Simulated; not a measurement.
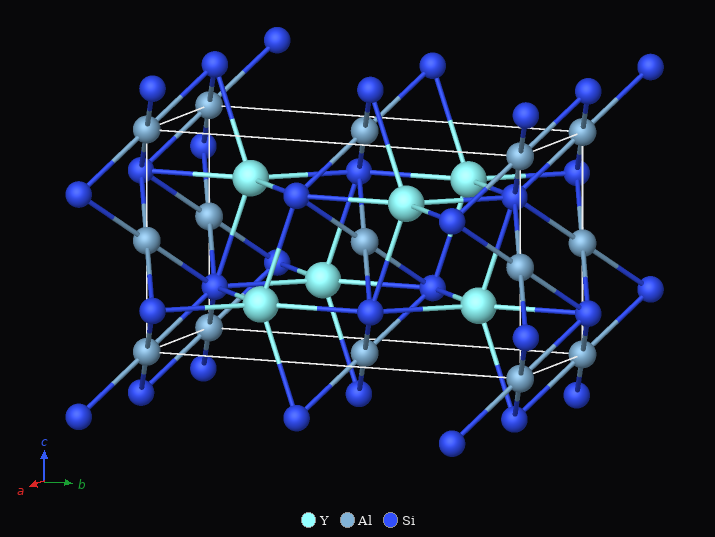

A ball-and-stick rendering, viewed slightly off an axis. The conventional unit cell is outlined; an atom on or near a face, edge or corner is repeated at each equivalent position. Some neighbours outside the box are added.

YAlSi, space group Cmcm (No. 63), a = 4.005 Å, b = 10.315 Å, c = 5.723 Å, α = 90.00°, β = 90.00°, γ = 90.00°. Its origin is a structure as deposited in the Crystallography Open Database. Earlier steps of the study may have refined or changed the cell and positions. It was the input of a calculation with the program.

This one geometry was computed with an electronic-structure code (DFT, plane waves, PAW) at four levels of theory: PBE, PBE with spin-orbit coupling, r2SCAN and PBEsol.

Which level gives the highest pressure at this volume, and what does that say about its equilibrium volume?

Answer. Highest: PBE (0.0 GPa), PBE with spin-orbit coupling (0.0 GPa) and r2SCAN (-0.5 GPa), which points to the largest equilibrium volume. Lowest, with the smallest volume: PBEsol (-2.5 GPa). Levels within 0.5 GPa of each other can't be told apart.

How does the band gap change with the level of theory?

Answer. All levels give a metal.

Collect the results in a table.

Answer.
| level | cutoff (eV) | k-mesh of the run's cell | gap (eV) | pressure (GPa) |
| --- | --- | --- | --- | --- |
| PBE | 420 | 10×10×6 | metal | 0.0 |
| PBE with spin-orbit coupling | 420 | 10×10×6 | metal | 0.0 |
| r2SCAN | 500 | 10×10×6 | metal | -0.5 |
| PBEsol | 420 | 10×10×6 | metal | -2.5 |

Gaps are taken on the k-mesh, the band path or extra points of each run.

Wall-clock times with 6 atoms in the input: PBEsol single point, 2.3 min; PBE single point, 2.3 min; PBE single point with spin-orbit coupling, 3.1 min; r2SCAN single point, 3.5 min. They ran on one thread of Intel Xeon Platinum 8124M (Skylake/Cascade Lake). Launch command: `dft run input.yaml --threads 1 --pin off --max-ram 2560MiB --backend cpu --events-out ev --progress --plain --runs-dir out`. This isn't a like-for-like benchmark. The hosts were shared with other jobs. The program was a development build.
